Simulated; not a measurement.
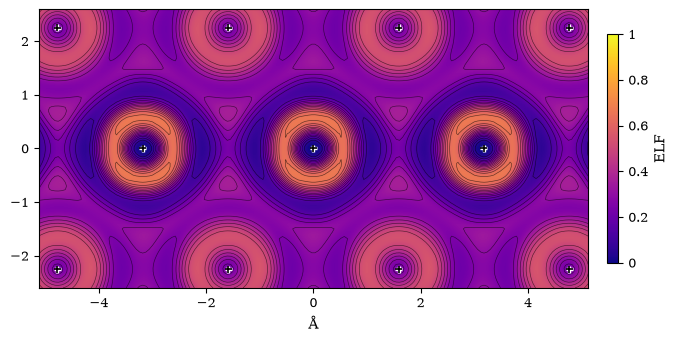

The ELF on a plane through atoms (crosses mark nuclei in the plane).

The calculation used DFT r2SCAN, scalar-relativistic, plane waves, PAW.

Candidates:
A. HfN, a = 3.14 Å, b = 3.14 Å, c = 5.43 Å, α = 90.00°, β = 90.00°, γ = 120.00°. Space group P6₃/mmc; a structure from a database of computed crystals, not necessarily the ambient phase.
B. TiPd, a = 3.18 Å, b = 3.18 Å, c = 3.18 Å, α = 90.00°, β = 90.00°, γ = 90.00°. Space group Pm-3m; computed pressure about −4 GPa in this cell; computed without spin polarisation.

**Which system is this?**

Candidate B: TiPd on the (011̄) plane of the conventional cell, which holds Ti and Pd. Ti–Pd (2.75 Å): the ELF is about 0.25 at the midpoint: no localised pair shows between them.

Timing: of two timed runs behind this, the shorter took 20 s of wall time and the longer 97 s, on one thread of Intel Xeon Platinum 8488C (Sapphire Rapids) or Intel Xeon at 2.5 GHz (Skylake/Cascade Lake). Shared hosts; development build.
